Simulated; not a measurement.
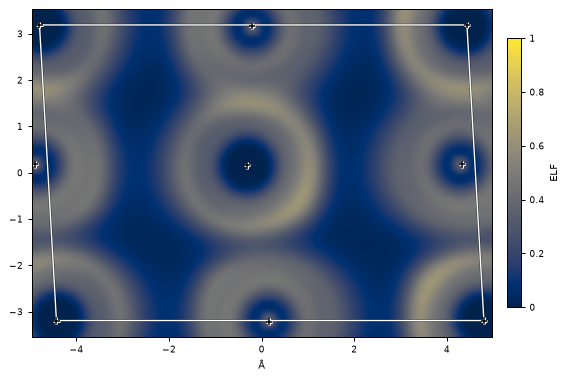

The ELF on a plane through atoms (crosses mark nuclei in the plane).

Method: DFT PBE+D3(BJ), scalar-relativistic, plane waves, PAW.

Candidates:
A. SbSI, a = 8.44 Å, b = 4.06 Å, c = 10.11 Å, α = 90.00°, β = 90.00°, γ = 90.00°. Space group Pnma.
B. BiSb, a = 9.23 Å, b = 8.86 Å, c = 6.39 Å, α = 90.00°, β = 93.28°, γ = 90.00°. Space group C2; a generated structure, not necessarily the stable one.

> Which system is this?

Candidate B: BiSb on the (010) plane of the conventional cell, which holds Sb and Bi. Bi–Sb (3.01 Å): the ELF peaks at about 0.60 between the atoms.

Run times: of two timed runs behind this (PBE+D3(BJ) cell relaxation), the shorter took 2.9 min of wall time and the longer 11 min, on 2 to 4 threads of Arm Neoverse V1. Shared hosts; development build.
